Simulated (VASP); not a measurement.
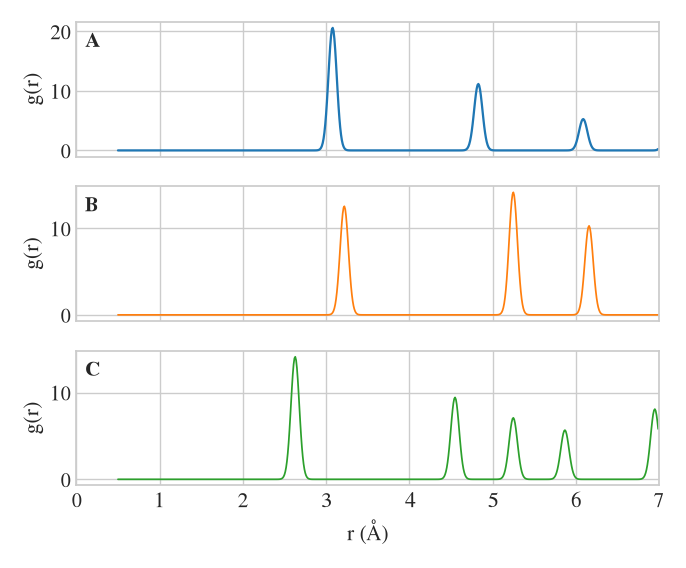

Element-resolved g(r), computed from the atomic positions of ZrV2, each distance broadened by a Gaussian of σ = 0.05 Å. Basis of the simulation: an entry of the Crystallography Open Database, as set up for an electronic-structure calculation.

```xyz
24
Lattice="7.4300 0.0000 0.0000 0.0000 7.4300 0.0000 0.0000 0.0000 7.4300" Properties=species:S:1:pos:R:3 pbc="T T T"
Zr    1.8575    1.8575    1.8575
Zr    3.7150    0.0000    3.7150
V     2.7862    4.6437    2.7862
V     2.7862    6.5012    0.9287
V     0.9287    6.5012    2.7862
V     0.9287    4.6437    0.9287
Zr    1.8575    5.5725    5.5725
Zr    3.7150    3.7150    0.0000
V     2.7862    0.9287    6.5012
V     2.7862    2.7862    4.6437
V     0.9287    2.7862    6.5012
V     0.9287    0.9287    4.6437
Zr    5.5725    1.8575    5.5725
Zr    0.0000    0.0000    0.0000
V     6.5012    4.6437    6.5012
V     6.5012    6.5012    4.6437
V     4.6437    6.5012    6.5012
V     4.6437    4.6437    4.6437
Zr    5.5725    5.5725    1.8575
Zr    0.0000    3.7150    3.7150
V     6.5012    0.9287    2.7862
V     6.5012    2.7862    0.9287
V     4.6437    2.7862    2.7862
V     4.6437    0.9287    0.9287
```

**Assign each lettered curve to its atom pair.**

panel A is Zr–V (first distance 3.08 Å); panel B is Zr–Zr (first distance 3.22 Å); panel C is V–V (first distance 2.63 Å).

**Tabulate the first and second shells, merging distances less than 0.12 Å apart and averaging over sites.**

```json
{"pair": "Zr–V", "first shell (Å)": "3.08", "neighbours in it": "12 V per Zr", "second shell (Å)": "4.83", "neighbours in the second": "16"}
{"pair": "Zr–Zr", "first shell (Å)": "3.22", "neighbours in it": "4 Zr per Zr", "second shell (Å)": "5.25", "neighbours in the second": "12"}
{"pair": "V–V", "first shell (Å)": "2.63", "neighbours in it": "6 V per V", "second shell (Å)": "4.55", "neighbours in the second": "12"}
```

The PBE single point behind this (6 atoms in its input) needed 2.8 min on one MPI rank of Intel Xeon Platinum 8559C (Emerald Rapids). Launch command: `mpirun -np 1 vasp_std > vasp.out`. The host was shared with other jobs.
